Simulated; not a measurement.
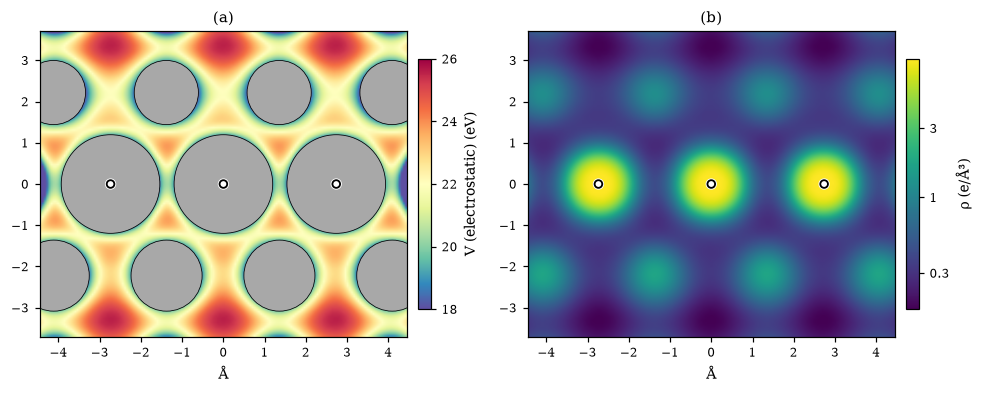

Figure. Ir (interface cell). (a) electrostatic potential energy of an electron; (b) valence pseudo-density on the (001) plane of the calculation cell. Circles mark the nuclei in the plane (Ir). Grey discs cover the atomic cores in the potential map.

Computed pressure about −3 GPa in this cell; computed without spin polarisation.

Computed with DFT PBE, scalar-relativistic, plane waves, PAW.

Core electrons are frozen (PAW), and the valence fields are smoothed inside the atomic spheres.

```
Ir
1.0
     2.73697    0.00000    0.00000
     0.00000    6.70418    0.00000
     0.00000    0.00000   19.56668
Ir
23
Direct
  0.01194 0.33461 0.12248
  0.00478 0.66470 0.05040
  0.50840 0.00323 0.08012
  0.50615 0.66553 0.16887
  0.00755 0.00334 0.19971
  0.01038 0.32957 0.36453
  0.00737 0.66235 0.28889
  0.50347 0.99638 0.32057
  0.51566 0.33246 0.24386
  0.51198 0.66223 0.40984
  0.00400 0.99791 0.43957
  0.75000 0.36207 0.49611
  0.48806 0.33461 0.86974
  0.49522 0.66470 0.94182
  0.99160 0.00323 0.91209
  0.99385 0.66553 0.82334
  0.49245 0.00334 0.79250
  0.48962 0.32957 0.62768
  0.49263 0.66235 0.70332
  0.99653 0.99638 0.67164
  0.98434 0.33246 0.74835
  0.98802 0.66223 0.58237
  0.49600 0.99791 0.55264
```

**Interpret the plot.**

Atoms in the plane: Ir.
Atoms just off the plane (Ir, 0.8 Å away) can leave unmarked features too.
Ir–Ir (2.74 Å): the density is about 0.43 e/Å³ at the midpoint.
Between the atoms the lowest density in this plane is 0.17 e/Å³.
Outside the cores the potential energy rises away from the atoms and is highest about 1.8 Å from the nearest atoms; its zero is arbitrary.

Run time: the PBE cell relaxation behind this (23 atoms in its input) took 24 min of wall time on 4 threads of Intel Xeon Platinum 8259CL (Skylake/Cascade Lake), with a peak memory of 4.1 GiB. Command: `dft run input.yaml --threads 4 --pin off --max-ram 11264MiB --backend cpu --events-out ev --progress --plain --runs-dir out`. The host was shared, so the time is rough. The program was a development build.
